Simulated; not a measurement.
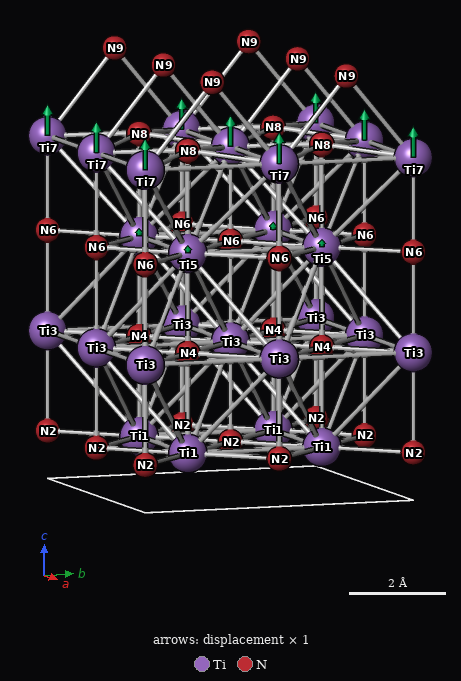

A constrained relaxation of a slab of composition Ti₄N₅ (cut from the Fm-3m phase). The starting structure is drawn; green arrows show the displacements, at their true length.

The picture is a ball-and-stick view of the 2 × 2 repeat of the cell, outlined in the plane, without the vacuum, seen slightly off an axis.

Case: N put at a hollow Ti-Ti site. The slab is the (1 0 0) face of TiN with N on it. 4 atoms are held fixed.

All numbers below come from DFT PBEsol, scalar-relativistic, plane waves, PAW. (plane-wave cutoff 420 eV; k-point mesh 10 × 10 × 1; occupations gaussian; smearing width 0.1 eV; no spin polarisation; dipole correction; atoms relaxed in a fixed cell; force threshold 0.03 eV/Å; at most 70 steps)

Atoms of which element are displaced furthest, and by how much?

Titanium: up to 0.69 Å, against 0.11 Å for nitrogen.

Describe the change and its energy.

The atom that moves furthest is Ti7 (0.69 Å along the normal (+c)). Largest moves by element: Ti 0.69 Å, N 0.11 Å. The cell stays as it was. Near-neighbour distances that change, for instance: N6–Ti7 1.981 → 2.686 Å, Ti7–N9 2.320 → 1.899 Å, Ti5–Ti7 2.897 → 3.269 Å, Ti5–N8 2.155 → 1.869 Å. Among the angles between lasting bonds that change: Ti7–N8–Ti7 171.2° → 146.4°, Ti7–N9–Ti7 79.7° → 103.0°, Ti5–N8–Ti7 85.6° → 106.8°. After 9 geometry steps the energy has fallen by 1.726 eV per cell of the calculation. The largest force component left free by the constraints goes from 4.8 to 0.0084 eV/Å. The run took 3.5 min on 2 threads of Arm Neoverse V2 (shared host), peak memory 0.61 GiB.

Limits of the set-up: the cell has an odd number of electrons but was run without spin polarisation; the periodic images lie only 3.0 Å apart, so the values are limited by the cell's size.
